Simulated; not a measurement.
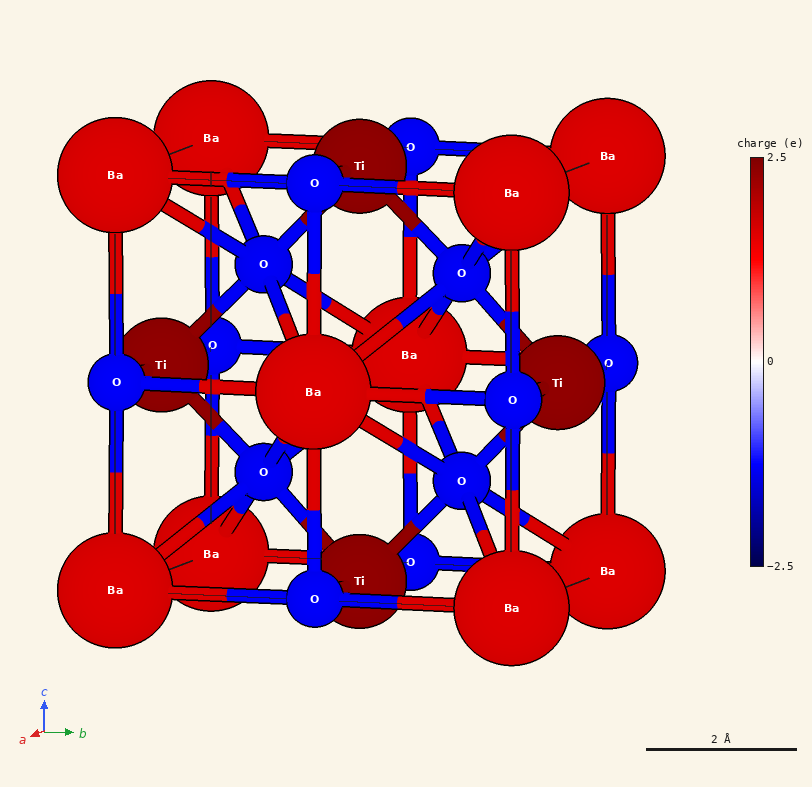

Ball-and-stick model, viewed slightly off an axis. The edges of the cell (the run's own, in a reduced setting) are marked. The atoms of this BaTiO3 cell are coloured by their Bader charge.

The calculation: DFT, PAW plane waves, r2SCAN, with a cutoff energy of 500 eV, k-points about 0.28 Å⁻¹ apart, Fermi-Dirac smearing of 0.1 eV, collinear spins.

Question: Who donates electrons here and who accepts them?

Answer: Most positive: Ti; most negative: O. Charges: about Ba +1.6 e; Ti +2.3 e; O -1.3 e.

Note that this is a structure as deposited in the Crystallography Open Database, scaled to 96.7 % of the listed volume, and that it hasn't been relaxed. A calculation with the program used it as input.

At this level of theory the cell isn't at rest (compressed, at 6 GPa), so its distances can differ from those at equilibrium, the more so the softer the solid.

Timing: the run behind this (10 atoms in its input) took 77 s of wall time on 2 threads (processor not recorded). The program was a development build.
